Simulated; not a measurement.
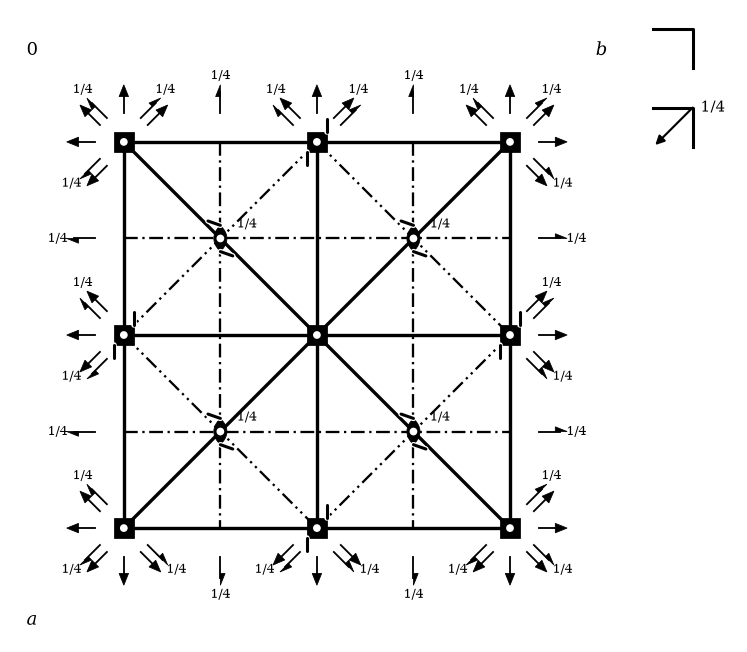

Symmetry elements of a space group, projected down c, computed from the operations of a computed or model structure of composition ThB2Pd2C.

Symbols follow the International Tables: origin at the upper left, the third axis towards the viewer; heavy, dashed, dotted, dash-dotted and dash-dot-dot lines are mirror, in-plane glide, out-of-plane glide, diagonal (n; with arrows d) and double (e) glide planes seen edge on; arrows at the rim are 2 (full head) and 2₁ (half head) axes in the plane; the corner sign is a plane parallel to the page; fractions are heights. Handed screw axes carry their printed symbol instead of tails.

### Which space group is it?

I4/mmm, No. 139; body-centred tetragonal, point group 4/mmm, 32 general positions a cell.

### List the elements shown.

4₂ axes along c at (0, 1/2), (1/2, 0); 4 axes along c at (0, 0), (1/2, 1/2); 2₁ axes along c at (1/4, 1/4), (1/4, 3/4), (3/4, 1/4), (3/4, 3/4); inversion centres at (0, 0), (0, 1/2), (1/4, 1/4; c height 1/4), (1/4, 3/4; c height 1/4), (1/2, 0), (1/2, 1/2), (3/4, 1/4; c height 1/4), (3/4, 3/4; c height 1/4); mirror planes holding c and [1 1 0] or [−1 1 0]; e glide planes holding c and [1 1 0] or [−1 1 0]; mirror planes normal to a, at x = 0, 1/2; n glide planes normal to a, at x = 1/4, 3/4; mirror planes normal to b, at y = 0, 1/2; n glide planes normal to b, at y = 1/4, 3/4; a mirror plane normal to c at height 0; an n glide plane normal to c at height 1/4; 2 axes along [1 1 0] at heights 0, 1/4; 2 axes along [−1 1 0] at heights 0, 1/4; 2 axes along a at height 0; 2 axes along b at height 0; 2₁ axes along [1 1 0] at heights 0, 1/4; 2₁ axes along [−1 1 0] at heights 0, 1/4; 2₁ axes along a at height 1/4; 2₁ axes along b at height 1/4. Heights repeat every half period; positions are (a, b) fractions, modulo 1.

### Write the general positions (in any order).

For each centring vector (0, 0, 0), (1/2, 1/2, 1/2):
x, y, z; −x, −y, −z; −y, x, z; y, −x, −z; −x, −y, z; x, y, −z; y, −x, z; −y, x, −z; x, −y, −z; −x, y, z; −y, −x, −z; y, x, z; −x, y, −z; x, −y, z; y, x, −z; −y, −x, z

Time and hardware: the PBE single point behind this (6 atoms in its input) took 0.85 s of wall time on 8 threads of Intel Xeon Platinum 8488C (Sapphire Rapids). The command was `dft run input.yaml --threads 8 --pin off --max-ram 12288MiB --backend cpu --events-out ev --progress --plain --runs-dir out`. The host was shared with other jobs. The program was a development build.
